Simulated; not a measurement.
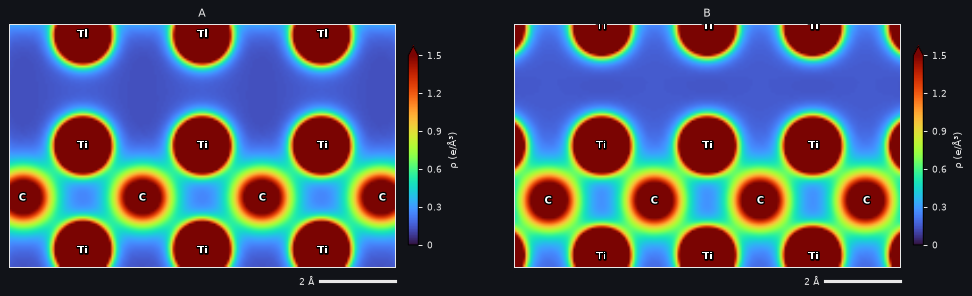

Ti$_{2}$C. The valence electron density of two cells that differ in size and shape, on the (011) plane of each (indices in the axes of the calculation cell), at one length scale and on one colour scale; one has 11.7 and the other 12.8 Å³ an atom.

Space group R-3m; a cell that goes back to a database of computed crystals (as listed there, or changed since), not necessarily the ambient phase; computed without spin polarisation.

All numbers below come from DFT PBEsol, scalar-relativistic, plane waves, PAW.

> Which is the denser cell? Describe the effect of the change.

Panel B is the smaller cell, by 8 % in volume. From the larger cell to the smaller, the shortest Ti–Ti contact goes from 2.78 to 2.81 Å; Ti–C goes from 2.11 to 2.03 Å, and the density at its midpoint from 0.55 to 0.66 e/Å³; the pressure goes from 0.5 to 23 GPa.

Two timed runs behind this (PBEsol single point; inputs of 3 atoms) took 13 s of wall time each, on 2 threads of Arm Neoverse V2. The hosts were shared with other jobs. The program was a development build.
